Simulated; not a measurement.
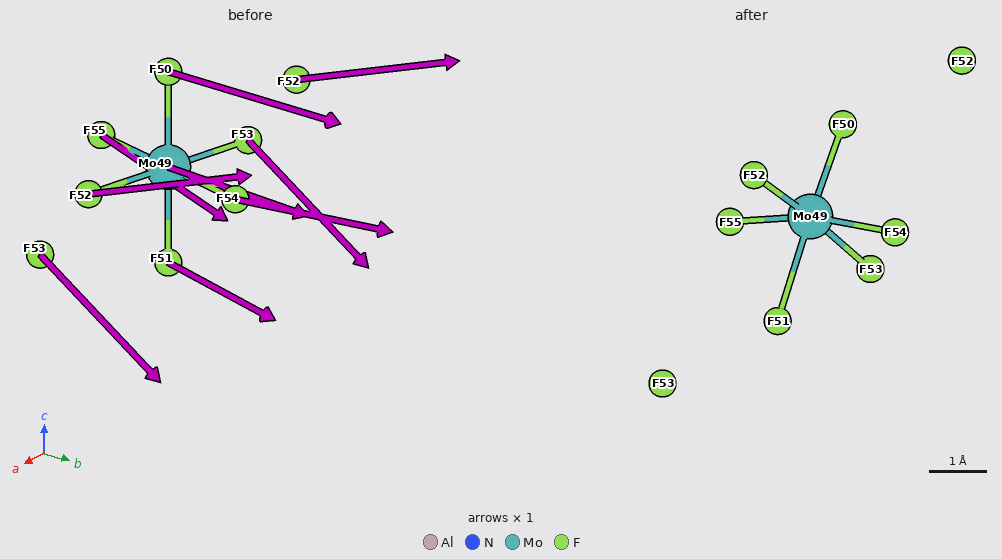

The structure of a slab of composition Al24MoN24F6 (cut from the P6_3mc phase) before (left) and after (right) a constrained relaxation, at one scale. The purple arrows give the displacements, at their true length.

The picture is a ball-and-stick view of the atoms within 5.0 Å of the atom that moves most (axes of the cell of the calculation, outlined in the plane, without the vacuum (origin shifted)), seen from a free direction.

Case: 1 MoF6 a cell, upright, over a top N site. The slab is the (1 0 0) face of AlN with MoF6 on it. 24 atoms are held fixed.

Level of theory: DFT PBE+D3(BJ), scalar-relativistic, plane waves, PAW. Set-up: plane-wave cutoff 420 eV; k-point mesh 3 × 2 × 1; occupations gaussian; smearing width 0.05 eV; no spin polarisation; dipole correction; atoms relaxed in a fixed cell; force threshold 0.04 eV/Å; at most 100 steps.

Q: Summarise the run.

A: The run was cut off at its time limit before the relaxation converged, so the last structure is only a point on the way. Over 43 accepted moves (45 points after the start) the energy falls by 2.090 eV per cell of the calculation. The largest force component left free by the constraints goes from 1.2 to 0.12 eV/Å. The line search rejected the trial step at point 24 of the run, counted from 0. 1 step only repeated the SCF at the same geometry. The forces were under the threshold at step 27 (counted from 0), but the run went on from there. F50 moves most: 3.68 Å at 65° to the normal (−c side). Largest moves by element: F 3.68 Å, Mo 2.68 Å, Al 0.19 Å, N 0.10 Å. The cell stays as it was. Some distances before and after: Mo49–F53 1.840 → 2.038 Å, Mo49–F51 1.840 → 2.029 Å. Among the angles between lasting bonds that change: F54–Mo49–F55 180.0° → 167.4°, F53–Mo49–F54 90.0° → 85.0°, F52–Mo49–F54 90.0° → 94.9°.

Limits of the set-up: the periodic images lie only 6.2 Å apart, so the values are limited by the cell's size.

The PBE+D3(BJ) relaxation behind this (55 atoms in its input) was stopped at its time limit after 66 min of wall time on 4 threads of Arm Neoverse V1, with a peak memory of 4.7 GiB. Launch command: `dft run input.yaml --threads 4 --pin off --max-ram 10240MiB --backend cpu --events-out ev --progress --plain --runs-dir out`. The host was shared, so the time is rough. The program was a development build.
